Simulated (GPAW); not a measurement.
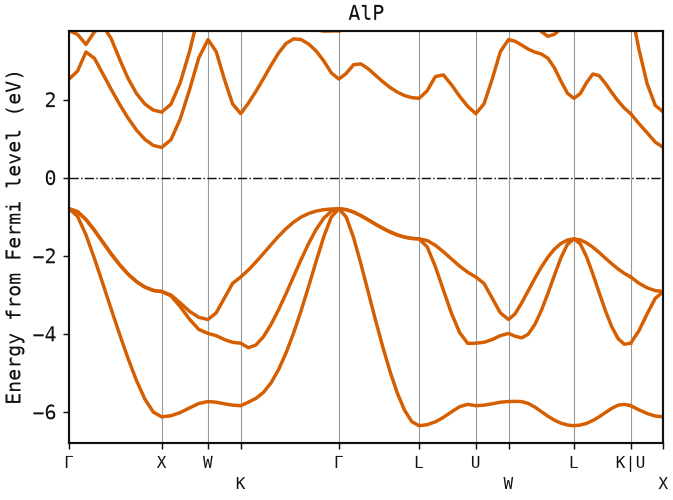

Write a caption that states what the plot shows.

Band structure of zincblende AlP, space group F-43m, 2 atoms in the primitive cell (cubic a = 5.451 Å). Method: PBE, SG15 ONCV 1.2, no spin polarisation, no spin-orbit coupling, 8×8×8 k mesh, 1100 eV cutoff, Fermi-Dirac smearing of 0.05 eV (GPAW 26.7.0). Energies are counted from the Fermi level.

The material is gapped. The gap along this path is 1.57 eV and indirect, from the valence-band top at Γ to the conduction-band bottom at X; the smallest direct gap is 3.32 eV, at Γ. Three bands meet at the valence-band top at Γ: it is triply degenerate (spin aside). The top valence band spans 2.8 eV and the lowest conduction band 2.8 eV. The direct gaps are 3.32 eV at Γ, 4.18 eV at U and 7.17 eV at W.

LDA, GGA and most meta-GGA functionals understate gaps.

The PBE band structure behind this (2 atoms in its input) took 60 s on one thread of Intel Xeon Platinum 8488C (Sapphire Rapids). The host was shared with other jobs, which can slow a run.
